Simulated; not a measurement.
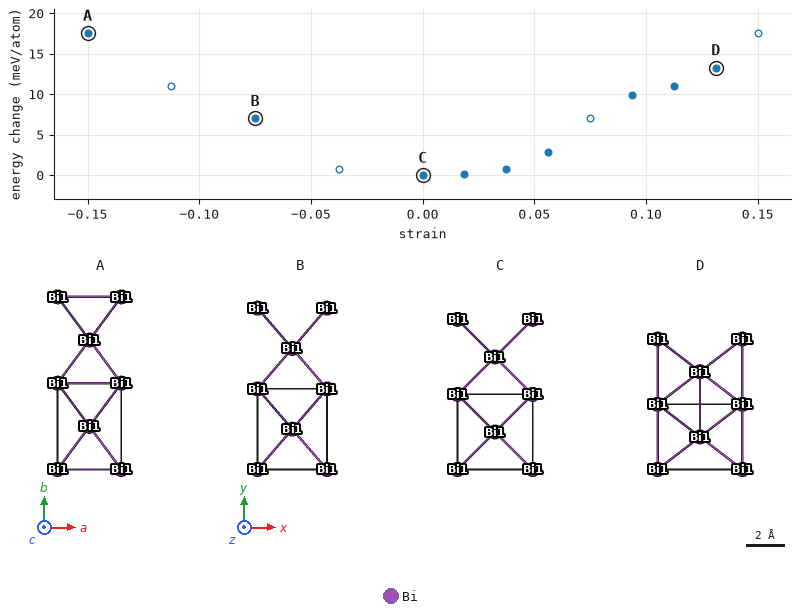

A scan of a crystal of Bi (Im-3m): the cell is strained along x and oppositely along y, with the atoms kept at their fractional coordinates. x, y and z are the Cartesian axes of the input. The lettered frames are marked on the plot. Hollow markers are points alike by symmetry, not computed again. Style: ball-and-stick. Shown: the conventional cell (2 times the calculation's cell), repeated 1 × 2 × 2 with one cell outlined, along the c axis. Lengths and directions refer to the drawn axes.

Theory: DFT LDA, scalar-relativistic, plane waves, PAW. Set-up: plane-wave cutoff 420 eV; k-point mesh 18 × 18 × 18; occupations gaussian; smearing width 0.15 eV; no spin polarisation. Energies (free energies at the smearing named) are counted from the cell as listed in its source, which wasn't relaxed.

Q: Describe the profile.

A: Of the computed points the lowest is at the strain 0.00, 0.0 meV/atom. The unrelaxed reference is under a pressure of −3.2 GPa. The distortion takes the space group from Im-3m to Immm. At the strain −0.15 the cell of the drawing goes a 3.963 → 3.368 Å, b 3.963 → 4.557 Å.

The computed points:

```tsv
strain	energy change (meV/atom)
−0.1500	17.6
−0.1125	11.0
−0.0750	7.0
−0.0375	0.7
0.0000	0.0
0.0187	0.2
0.0375	0.7
0.0562	2.8
0.0750	7.0
0.0937	9.9
0.1125	11.0
0.1312	13.3
0.1500	17.6
```

Points that are alike by symmetry were computed once.

Time and hardware: 9 of the runs behind this (LDA single point) took 1.6 to 6.7 s of wall time each (median 6.5 s), on one thread (processor not recorded). The program was a development build.
